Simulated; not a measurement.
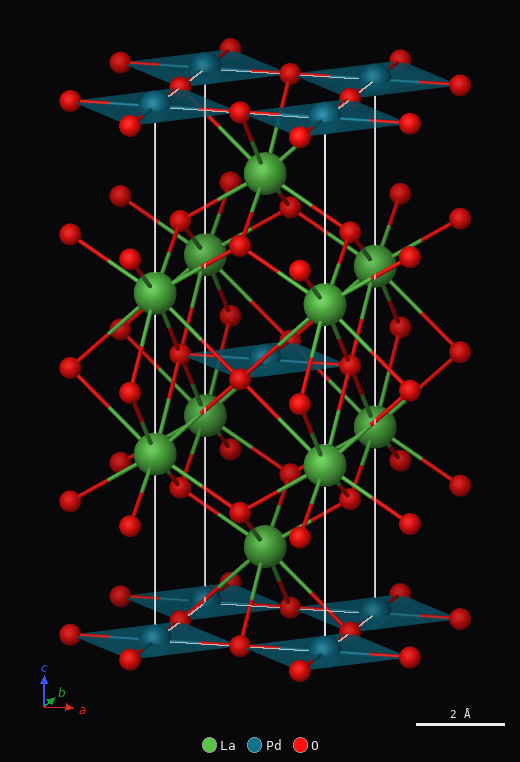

The figure gives a polyhedral picture of the atoms, viewed slightly off an axis. The edges of the conventional unit cell are marked. A few atoms beyond the faces are included.

La₂PdO₄, space group I4/mmm (No. 139), a = 4.067 Å, b = 4.067 Å, c = 12.580 Å, α = 90.00°, β = 90.00°, γ = 90.00°. The cell started as a structure as deposited in the Crystallography Open Database. Earlier steps of the study may have refined or changed the cell and positions. The program was used for an electronic-structure calculation on it.

This one geometry was computed with an electronic-structure code (DFT, plane waves, PAW) at three levels of theory: PBE with spin-orbit coupling, r2SCAN and PBE. It was relaxed beforehand with r2SCAN.

Which level gives the highest pressure at this volume, and what does that say about its equilibrium volume?

Highest: PBE with spin-orbit coupling (2.2 GPa) and PBE (2.1 GPa), which points to the largest equilibrium volume. Lowest, with the smallest volume: r2SCAN (0.0 GPa). Levels within 0.5 GPa of each other can't be told apart.

How does the band gap change with the level of theory?

All levels give a metal.

Collect the results in a table.

| level | cutoff (eV) | k-mesh of the run's cell | gap (eV) | pressure (GPa) |
| --- | --- | --- | --- | --- |
| PBE with spin-orbit coupling | 420 | 8×8×8 | metal | 2.2 |
| r2SCAN | 500 | 8×8×8 | metal | 0.0 |
| PBE | 420 | 8×8×8 | metal | 2.1 |

Gaps are taken on the k-mesh, the band path or extra points of each run.

Timing: 3 timed runs behind this (inputs of 7 atoms) took 10 to 39 s of wall time each, on 2 threads of AMD EPYC 7R13 (Zen 3), plus one NVIDIA H100 GPU for one of the runs. Among them: PBE band structure, 10 s on 2 threads; r2SCAN single point, 13 s on 2 threads. The times give a sense of scale, and aren't a controlled comparison. The hosts were shared with other jobs. The program was a development build.
